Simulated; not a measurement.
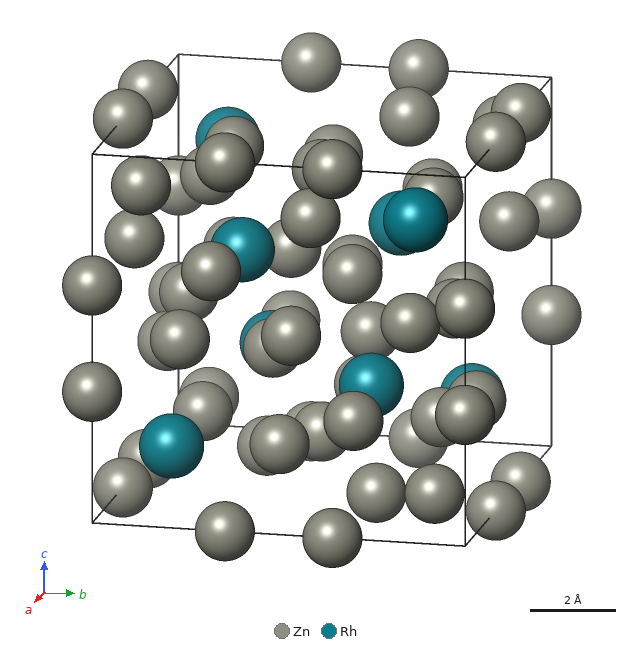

We look at a spheres-only model of the crystal slightly off an axis. The conventional unit cell is outlined; an atom on or near a face, edge or corner is repeated at each equivalent position. Cell: a = 9.110 Å, b = 9.110 Å, c = 9.110 Å, α = 90.00°, β = 90.00°, γ = 90.00°.

- The material is Zn₁₁Rh₂.
- The lattice is body-centred cubic and the space group I-43m (No. 217).
- Atoms per cell: 52 (44 Zn, 8 Rh).

Starting structure: a structure listed in the Materials Project. The geometry comes from a coarse first relaxation with the program, DFT PBE, scalar-relativistic, plane waves, PAW.

The PBE cell relaxation behind this (26 atoms in its input) took 69 s of wall time on 4 threads of Intel Xeon Platinum 8375C (Ice Lake), with a peak memory of 1.9 GiB. The host was shared with other jobs. The program was a development build.
